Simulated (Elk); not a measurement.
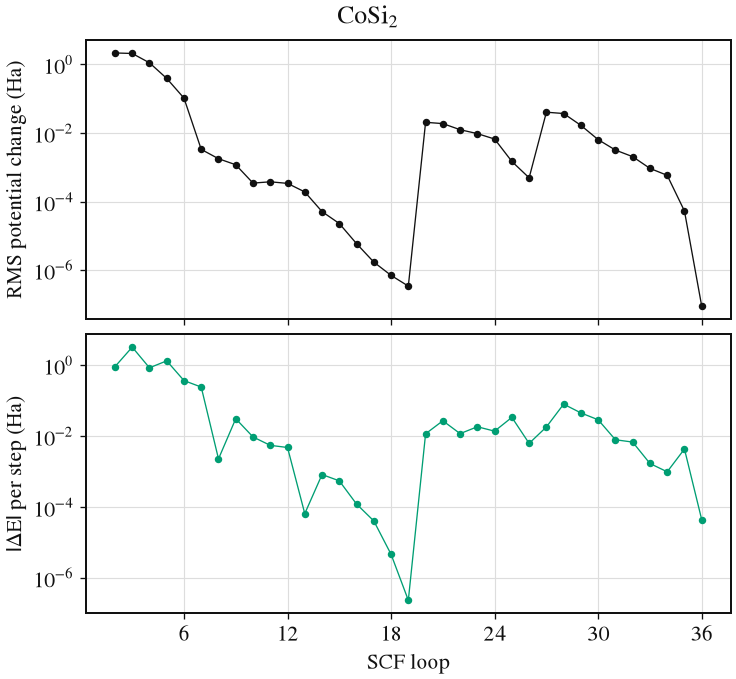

The plot shows the SCF loops of a calculation: RMS potential change, step-to-step change of the total energy. The target for the potential change is 10⁻⁶ Ha, and the program also tests an averaged energy change.

The run: CoSi2 (Fm-3m, 3 atoms in the cell), by DFT, PBE, all-electron APW+lo, Dirac cores, scalar-relativistic bands with second-variational spin-orbit coupling in Elk 11.2.3, patched build; R·Gmax 8, smearing of 0.027 eV, 9×9×9 k-mesh.

Did the calculation converge?

Converged, in 36 loops. The potential change falls unevenly and jumps up by a factor of two or more twice on the way down, most sharply at step 20 (by about 5 orders of magnitude). One closing loop follows, which isn't drawn. The state reached needn't be the lowest one.

What is the potential change at the start and at the end?

It starts near 2 and ends near 9 × 10⁻⁸ Ha.

Timing: a run of the Elk calculation behind this (3 atoms in its input) took 23 min of wall time on one thread of Intel Xeon Platinum 8175M (Skylake/Cascade Lake). The command was `OMP_NUM_THREADS=1 elk`. The host was shared with other jobs, which can slow a run.
